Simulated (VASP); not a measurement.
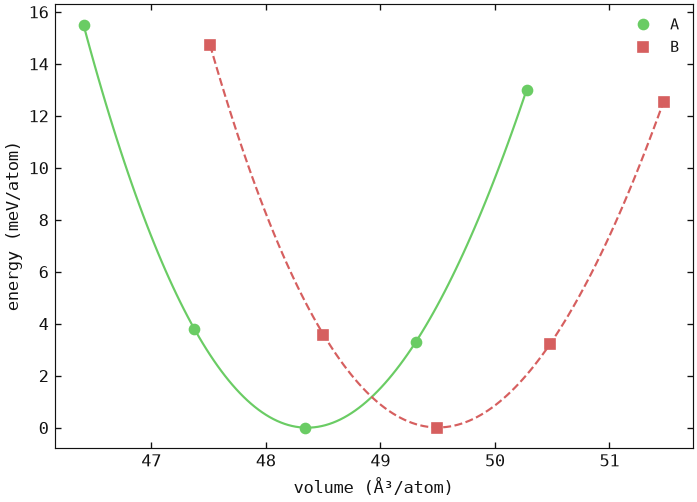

The figure shows the energy against volume, with one curve for each functional, for MoS₂ (space group P-6m2). The labels are replaced by letters. In alphabetical order the cases are: HSE06; PBEsol.

Method: plane-wave DFT, no spin polarisation; energies at scaled volumes of the given cell, shape and fractions fixed, counted from the fit's minimum, third-order Birch-Murnaghan fit (VASP 6.6.1). All runs: no spin polarisation.

occupations Gaussian; smearing width 0.02 eV; potentials VASP PAW PBE potentials, recommended; wave cutoff 520 eV.

### Which letter stands for which functional?

A: HSE06; B: PBEsol.

Keep in mind: the atomic fractions, and in a volume scan the shape, are frozen while scaling, which makes layered, chain and framework solids too stiff.

Timing: 12 timed runs behind this (inputs of 3 atoms) took 54 s to 9.7 min of wall time each (median 1.9 min), on 1 to 4 MPI ranks of Intel Xeon Platinum 8259CL (Skylake/Cascade Lake) or Intel Xeon Platinum 8488C (Sapphire Rapids). The hosts were shared, so the times are rough.
